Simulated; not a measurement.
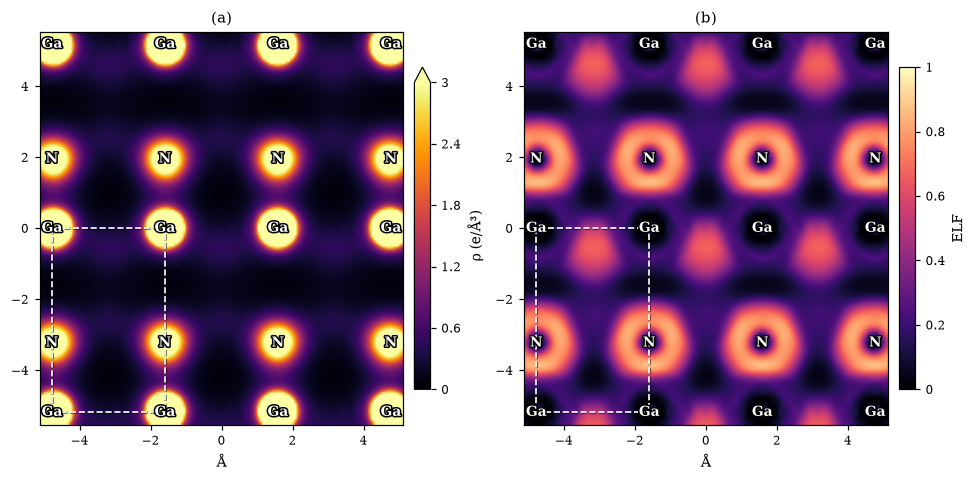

The picture shows: GaN. (a) valence charge density (pseudo); (b) ELF on the (010) plane of the conventional cell.

Space group P6₃mc; a cell that goes back to a database of computed crystals (as listed there, or changed since), not necessarily the ambient phase.

Level of theory: DFT PBEsol, scalar-relativistic, plane waves, PAW.

The density is the valence pseudo-density of a PAW calculation; it isn't the true density close to the nuclei.

```
Ga N
1.0
     3.18281    0.00000    0.00000
    -1.59141    2.75640    0.00000
     0.00000    0.00000    5.18521
Ga N
2 2
Cartesian
  1.5914 0.9188 2.5884
  0.0000 1.8376 5.1810
  1.5914 0.9188 4.5413
  0.0000 1.8376 1.9487
```

**Describe what can be read from this map.**

- The section cuts through Ga and N sites.
- Atoms just off the plane (Ga, 0.9 Å away and N, 0.9 Å away) can leave unmarked features too.
- Ga–N (1.95 Å): ρ is about 0.76 e/Å³ halfway; the ELF peaks at about 0.85 in the valence shell of N, 0.6 Å from its nucleus, and is about 0.50 at the midpoint.
- Between the atoms the lowest density in this plane is 0.06 e/Å³.

**Metal or insulator at this level of theory?**

It is gapped, with a Kohn–Sham gap of 1.9 eV at the computed k-points, an upper bound to the gap of this method.

Time and hardware: the PBEsol cell relaxation behind this (4 atoms in its input) took 19 s of wall time on 4 threads of AMD EPYC (Zen 3), with a peak memory of 0.47 GiB. Launch command: `dft run input.yaml --threads 4 --pin off --max-ram 8192MiB --backend cpu --events-out ev --progress --plain --runs-dir out`. The host was shared, and the program was a development build.
